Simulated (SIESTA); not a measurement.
# W: 7 runs along one coordinate

System: W (4 atoms in the cell).
Method: Kohn-Sham DFT of a periodic cell, LDA, PseudoDojo 0.4 standard, converted to PSML, no spin polarisation (SIESTA 5.4.2).

The 7 runs differ only in the geometry, by an even scaling of the cell at fixed fractional positions. The structure derives from a Materials Project entry.

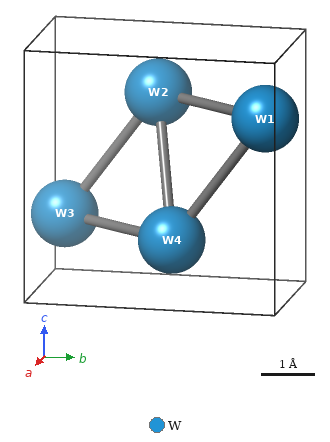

Figure 1. The structure of run 4 (ball-and-stick view of the cell of the calculation, seen slightly off an axis; atoms are numbered from 1 in the order of the input). An atom can appear more than once, as a periodic image.

## Input of run 4
```
SystemName                      W
SystemLabel                     W
NumberOfSpecies                 1
NumberOfAtoms                   4
%block ChemicalSpeciesLabel
  1  74 W
%endblock ChemicalSpeciesLabel

LatticeConstant                 1.0 Ang
%block LatticeVectors
     2.8096620000     0.0000000000     0.0000000000
     0.0000000000     4.8638700000     0.0000000000
     0.0000000000     0.0000000000     4.9236950000
%endblock LatticeVectors
AtomicCoordinatesFormat         Fractional
%block AtomicCoordinatesAndAtomicSpecies
     0.7931720000     0.9368430000     0.7500000000  1  W
     0.2068280000     0.4368430000     0.7500000000  1  W
     0.2068280000     0.0631570000     0.2500000000  1  W
     0.7931720000     0.5631570000     0.2500000000  1  W
%endblock AtomicCoordinatesAndAtomicSpecies

%block kgrid.MonkhorstPack
    9   0   0  0.0
    0   6   0  0.0
    0   0   6  0.0
%endblock kgrid.MonkhorstPack
XC.Functional                   LDA
XC.Authors                      PW92
PAO.BasisSize                   DZP
PAO.EnergyShift                 0.003 Ry
Mesh.Cutoff                     800 Ry
OccupationFunction              FD
ElectronicTemperature           0.05 eV
MaxSCFIterations                120
SCF.MustConverge                false
SCF.Mixer.Method                Pulay
SCF.Mixer.Weight                0.25
SCF.Mixer.History               8
SCF.DM.Tolerance                5.0e-05
SCF.H.Tolerance                 1.0e-03 eV
WriteForces                     true
Charge.Mulliken                 end
BandLinesScale                  ReciprocalLatticeVectors
%block BandLines
    1    0.000000   0.000000   0.000000  \Gamma
    9    0.500000   0.000000   0.000000  X
    5    0.500000   0.500000   0.000000  S
    9    0.000000   0.500000   0.000000  Y
    5    0.000000   0.000000   0.000000  \Gamma
    5    0.000000   0.000000   0.500000  Z
    9    0.500000   0.000000   0.500000  U
    5    0.500000   0.500000   0.500000  R
    9    0.000000   0.500000   0.500000  T
    5    0.000000   0.000000   0.500000  Z
    1    0.000000   0.500000   0.000000  Y
    5    0.000000   0.500000   0.500000  T
    1    0.500000   0.000000   0.500000  U
    5    0.500000   0.000000   0.000000  X
    1    0.500000   0.500000   0.000000  S
    5    0.500000   0.500000   0.500000  R
%endblock BandLines
%block PAO.Basis
  W 5
  n=5 0 2
    3.045 0.000
  n=6 0 2
    7.565 0.000
  n=5 1 2
    3.655 0.000
  n=6 1 1
    7.565
  n=5 2 2
    6.615 0.000
%endblock PAO.Basis
```

Command:
```bash
siesta < W.fdf > W.out 2>&1
```

Lattice vectors (Å) and fractional positions of run 4:
```
   2.809662    0.000000    0.000000
   0.000000    4.863870    0.000000
   0.000000    0.000000    4.923695
W   0.793172  0.936843  0.750000
W   0.206828  0.436843  0.750000
W   0.206828  0.063157  0.250000
W   0.793172  0.563157  0.250000
```

Run 5 has the same physical settings and fractional positions; its lattice vectors (Å) are:
```
   2.828270    0.000000    0.000000
   0.000000    4.896082    0.000000
   0.000000    0.000000    4.956303
```

## Results, with one run withheld

| run | volume per atom (Å³) | free energy per atom, from the lowest run given (meV) | pressure (GPa) |
| --- | --- | --- | --- |
| 1 | 15.812 | 3.97 | 5.40 |
| 2 | 16.149 | 0.00 | −1.49 |
| 3 | 16.485 | 9.76 | −7.67 |
| 4 | 16.822 | 31.87 | −13.27 |
| 5 | 17.158 | ? | ? |
| 6 | 17.494 | 108.26 | −22.73 |
| 7 | 17.831 | 160.27 | −26.72 |

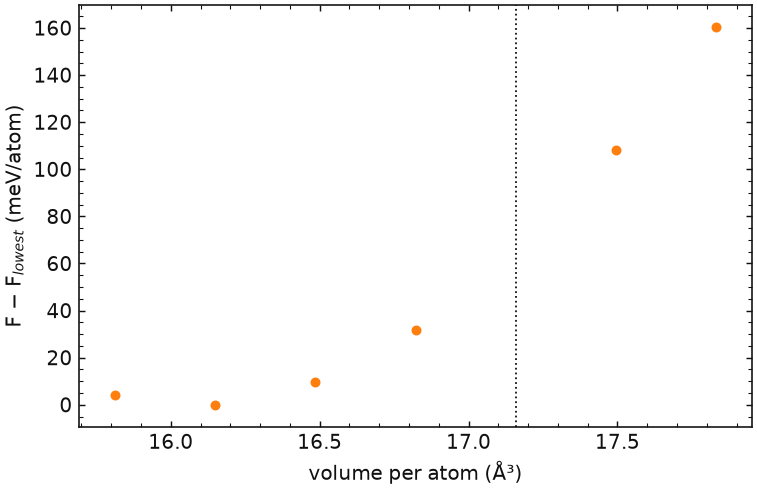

Figure 2. Free energy per atom of the runs given; the dotted line marks run 5.

What should run 5 give?

A cubic polynomial in V^(−2/3) (the Birch–Murnaghan form), fitted to the 6 runs given, misses them by at most 0.07 meV per atom. With x = V^(−2/3) − 0.15281 Å⁻², it reads F = 25.517 − 12306 x + 1.4553e+06 x² + 1.4031e+06 x³ (meV per atom). At run 5 it gives 65.12 meV per atom, and the run itself gives 65.11. The slope of the fit gives a pressure −dF/dV of −18.27 GPa there, and the run prints −18.27 GPa. The fit has its minimum at 16.073 Å³ per atom, where V d²F/dV² gives 322 GPa. Cell shape and fractional positions are held, so this is the stiffness under even scaling; the relaxed bulk modulus wasn't computed.

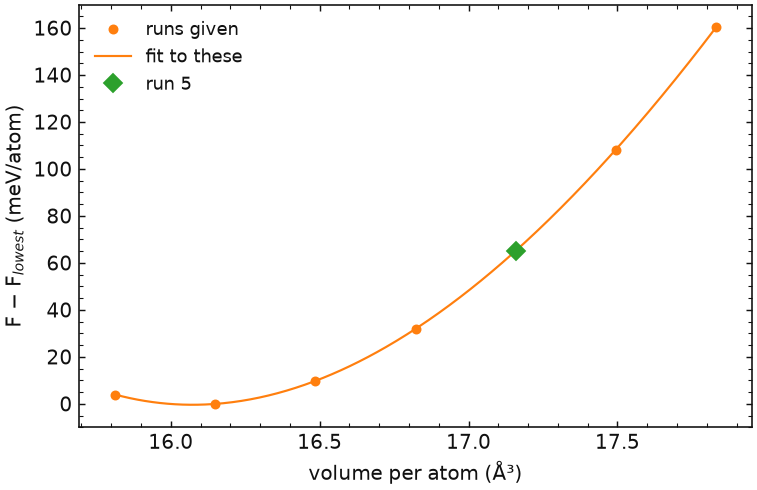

Figure 3. The fit and the withheld run.

## Some lines of the output (run 5)
```
[...]
outcell: Cell volume (Ang**3)        :     68.6321
stepf: Fermi-Dirac step function
siesta: Etot    =     -8258.489304
siesta: FreeEng =     -8258.516217
        iscf     Eharris(eV)        E_KS(eV)     FreeEng(eV)     dDmax    Ef(eV) dHmax(eV)
siesta: E_KS(eV) =            -8260.1796
siesta: E_KS - E_eggbox =     -8260.1796
siesta: Etot    =     -8260.179565
siesta: FreeEng =     -8260.207160
siesta:         Fermi =      -4.909963
siesta: Cell volume =         68.632110 Ang**3
    Orbital volume contribution        =           4.554597 eV
```

Notes: Points of doubt noted for this run: mulliken charges of long orbitals. Spin–orbit coupling is left out, which matters for W. With a small basis of atomic orbitals these values can differ much from converged plane-wave results.

Wall time of the runs with 4 atoms in the input: LDA band structure, 86 s; LDA single point (6 runs), 82 to 95 s each. They ran on one thread of Arm Neoverse V2. Launch command of the longest: `siesta W.fdf > W.out 2>&1`. The times give a sense of scale, and aren't a controlled comparison. The hosts were shared, so the times are rough.
